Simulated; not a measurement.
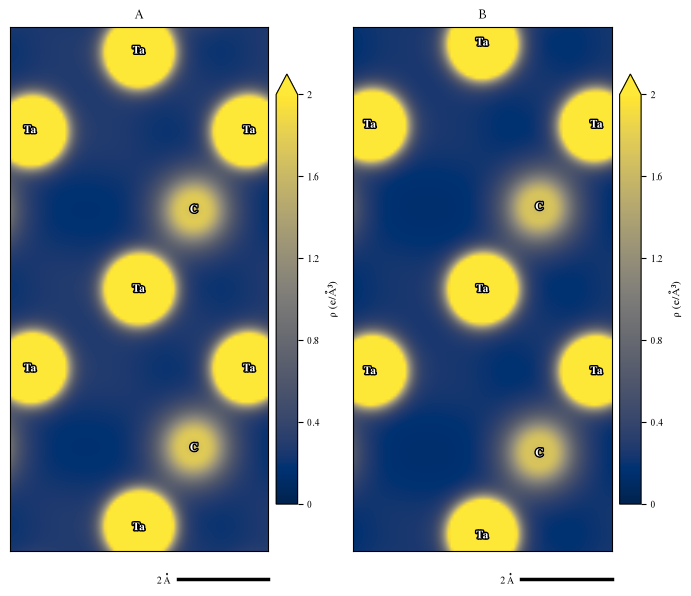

Ta₂C. The valence charge density (pseudo) of two cells that differ in size, on the (110) plane of each (indices in the axes of the calculation cell), at one length scale and on one colour scale: B has 14.3 Å³ an atom and A 12.9.

Level of theory: Kohn-Sham DFT of a periodic cell, r2SCAN, built-in PAW.

The density is the valence pseudo-density of a PAW calculation; it isn't the true density close to the nuclei.

**What changes from the larger cell to the smaller?**

From the larger cell to the smaller, the shortest Ta–Ta contact goes from 3.08 to 2.98 Å, and the density at its midpoint from 0.25 to 0.28 e/Å³; Ta–C goes from 2.21 to 2.14 Å, and the density at its midpoint from 0.6 to 0.69 e/Å³; the pressure goes from −10 to 22 GPa.

Cost: of two timed runs behind this (r2SCAN single point; inputs of 3 atoms), the shorter took 1.5 s of wall time and the longer 1.6 s, on 2 threads of AMD EPYC 9R45 (Zen 5). The hosts were shared, and the program was a development build.
